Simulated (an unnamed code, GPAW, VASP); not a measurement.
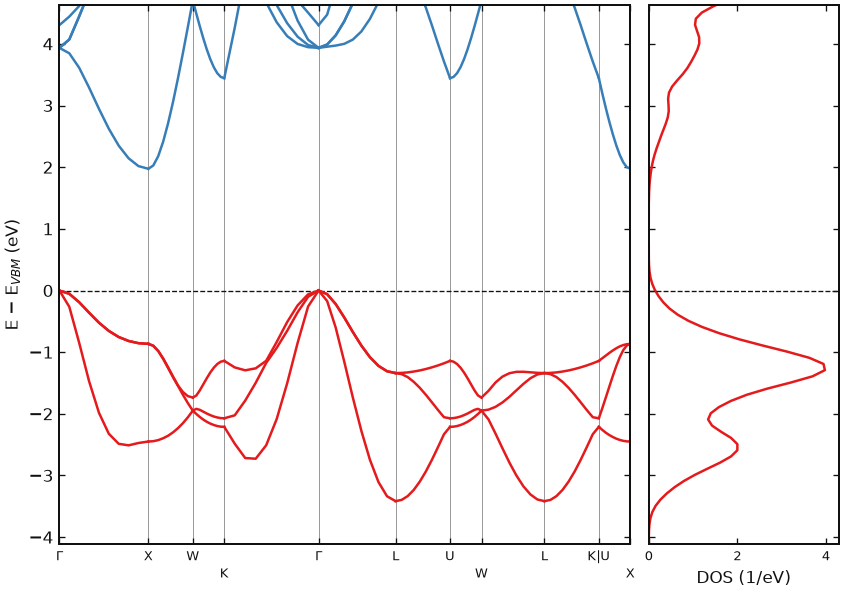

Band structure and density of states. Energies are counted from the top of the valence band. The DOS curve is built from the levels of the k mesh with Gaussians 0.55 eV wide, which also blur the band edges; ripples of that width can come from the mesh.

**Which system does the plot belong to?**
A. rocksalt CaS, space group Fm-3m (No. 225), 2 atoms in the primitive cell (cubic a = 5.572 Å); LDA
B. LiH, space group I4/mmm (No. 139), 2 atoms in the primitive cell (a = 2.938 Å, c = 3.915 Å (tetragonal axes)); PBEsol
C. TaRu, space group P4/mmm (No. 123), 2 atoms in the cell (a = 3.053 Å, c = 3.389 Å (tetragonal axes)); LDA

A. The bands leave a gap. The gap along this path is 1.98 eV and indirect, from the valence-band top at Γ to the conduction-band bottom at X; the smallest direct gap is 2.84 eV, at X. Three bands meet at the valence-band top at Γ: it is triply degenerate (spin aside). The direct gaps are 4.58 eV at U, 2.84 eV at X and 4.58 eV at K. A face-centred cubic lattice: the path Γ–X–W–K–Γ–L–U–W–L–K|U–X runs through the special points of its Brillouin zone.

Computed with VASP 6.6.1: LDA, VASP PAW LDA potentials, release 64 (Ca_sv, S), no spin polarisation, no spin-orbit coupling, 8×8×8 k mesh, 520 eV cutoff.

LDA, GGA and most meta-GGA functionals understate gaps.

Run time:

- VASP: 28 s of wall time on 1 core of an Intel Xeon Platinum 8559C (Emerald Rapids), started by `mpirun -np 1 vasp_std > vasp.out`.

The time is that of one run on a shared host, so it is rough.
